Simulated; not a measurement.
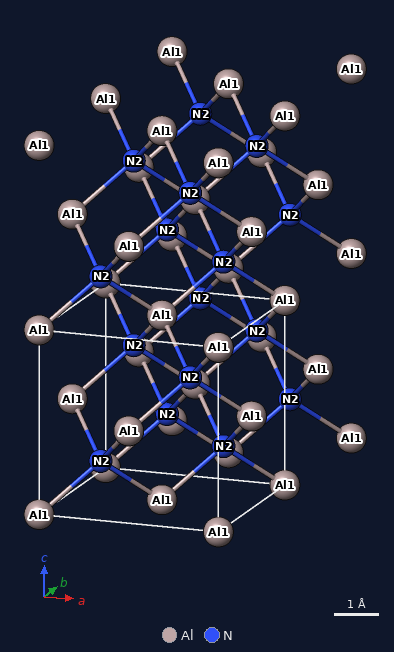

Reference structure: a symmetric starting cell of AlN. A ball-and-stick model of the conventional cell (4 times the calculation's cell), repeated 1 × 2 × 2 with one cell outlined, seen slightly off an axis. Lengths and directions refer to the drawn axes.

All numbers below come from DFT PBEsol, scalar-relativistic, plane waves, PAW. Set-up: plane-wave cutoff 420 eV; k-point mesh 10 × 10 × 10; occupations gaussian; smearing width 0.02 eV; no spin polarisation.

The variant: All lengths are scaled by +1.1 % (volume +3.4 %), the atoms keeping their fractional coordinates. No relaxation follows. The starting cell wasn't computed here and needn't be at equilibrium, so the pressure needn't be due to the change alone.

What does the calculation give for the changed structure?

Answer. Among the bonded contacts that change: Al–N 1.891 → 1.913 Å. The space group stays F-43m (No. 216). The pressure is −5.1 GPa (not all of it need come from the change, since the unchanged cell can be under pressure at this level too). All forces vanish by symmetry.

The PBEsol single point behind this (2 atoms in its input) took 0.55 s of wall time on one thread (processor not recorded). Command: `dft run input.yaml --threads 1 --pin off --max-ram 1331MiB --backend cpu --events-out ev --progress --plain --runs-dir out`. The program was a development build.
